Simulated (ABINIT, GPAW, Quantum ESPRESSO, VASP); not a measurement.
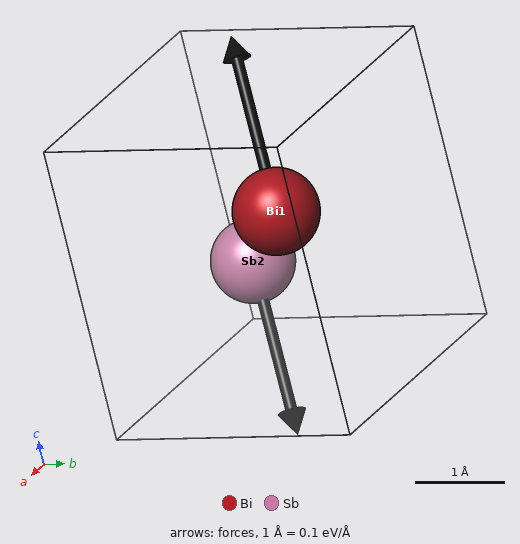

BiSb (2 atoms) with its atoms moved off their places at random, by some hundredths of an ångström. The arrows are the forces from GPAW (PAW data 1.2.1). The parent cell is a structure listed in the Materials Project. It needn't be the stable form of this composition.

```
Bi Sb
1.0
     2.22630    1.28535    3.97515
    -2.22630    1.28535    3.97515
     0.00000   -2.57070    3.97515
Bi Sb
1 1
Direct
  0.23141 0.23397 0.22225
  0.76987 0.76399 0.76334
```

The same cell was run in four programs or potential sets. Alike in all runs: functional PBE; k mesh 7 × 7 × 7 on the run's cell of 2 atoms; occupations fermi-dirac, width 0.05 eV; no spin polarisation; no spin-orbit coupling. The table gives the Cartesian components of the force on Bi1; with the net force removed, that on Sb2 is equal and opposite.

| program | Fx on Bi1 (eV/Å) | Fy on Bi1 (eV/Å) | Fz on Bi1 (eV/Å) |
| --- | --- | --- | --- |
| GPAW (PAW data 1.2.1) | 0.056 | -0.050 | 0.147 |
| VASP (PBE potentials, release 64 Bi_d, Sb) | ? | ? | ? |
| ABINIT (JTH PAW PBE v2.0) | 0.057 | -0.051 | 0.170 |
| Quantum ESPRESSO (SSSP 1.3 efficiency) | 0.057 | -0.051 | 0.165 |

**What does VASP (PBE potentials, release 64 Bi_d, Sb) give?**

(0.057, -0.051, 0.173) eV/Å on Bi1. The medians of the other rows are 0.057, -0.051, 0.165 eV/Å.

**How well do the programs agree?**

The size of the force spans 0.165 to 0.190 eV/Å. Against the median force vectors, the rows deviate by 0.004 eV/Å rms as a rule, and GPAW (PAW data 1.2.1) most, by 0.020 eV/Å. With one functional throughout, the spread comes from potentials, basis sets and numerical settings. Deviations count direction as well as size.

Caveat: spin-orbit coupling matters for Bi, in volumes and forces too.

Wall-clock times with 2 atoms in the input: PBE single point in Quantum ESPRESSO, 4.7 min on one thread, on Arm Neoverse V1 or Intel Xeon Platinum 8559C (Emerald Rapids). The hosts were shared with other jobs, which can slow a run. The version of Quantum ESPRESSO was 7.5.
